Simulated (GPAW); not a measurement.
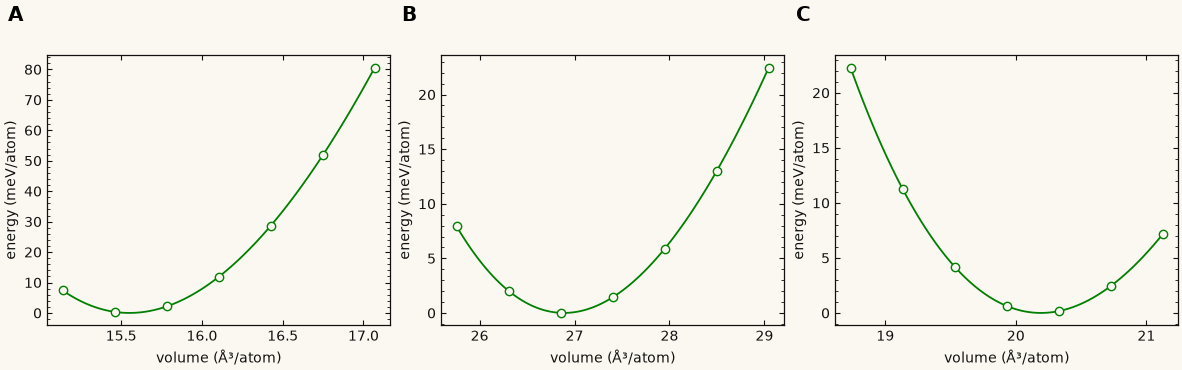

Each panel shows the energy against volume for one of these solids: CuI, P4/nmm (No. 129); Ga, Cmcm (No. 63); NbP, I4_1md (No. 109).

How it was computed, with GPAW 26.7.0: PAW DFT in plane waves, on a grid or in atomic orbitals, no spin polarisation; energies at scaled volumes of the given cell, shape and fractions fixed, counted from the fit's minimum, third-order Birch-Murnaghan fit. Level: PBEsol.

**Which panel belongs to which solid?**

A is NbP (energy from 0.35 meV/atom to 80.60 meV/atom, V0 15.55 Å³/atom, B0 206 GPa); B is CuI (energy from 0.01 meV/atom to 22.47 meV/atom, V0 26.89 Å³/atom, B0 48.8 GPa); C is Ga (energy from 0.16 meV/atom to 22.29 meV/atom, V0 20.19 Å³/atom, B0 58.2 GPa).

For CuI, limits of the calculation: the atomic fractions, and in a volume scan the shape, are frozen while scaling, which makes layered, chain and framework solids too stiff.

For Ga, limits of the calculation: the atomic fractions, and in a volume scan the shape, are frozen while scaling, which makes layered, chain and framework solids too stiff.

For NbP, limits of the calculation: the atomic fractions, and in a volume scan the shape, are frozen while scaling, which makes layered, chain and framework solids too stiff.

Cost: 3 timed runs behind this (PBEsol equation of state; inputs of 4 atoms) took 3.7 to 16 min of wall time each, on 1 to 4 threads or MPI ranks of various Arm Neoverse and Intel Xeon processors. The hosts were shared with other jobs.
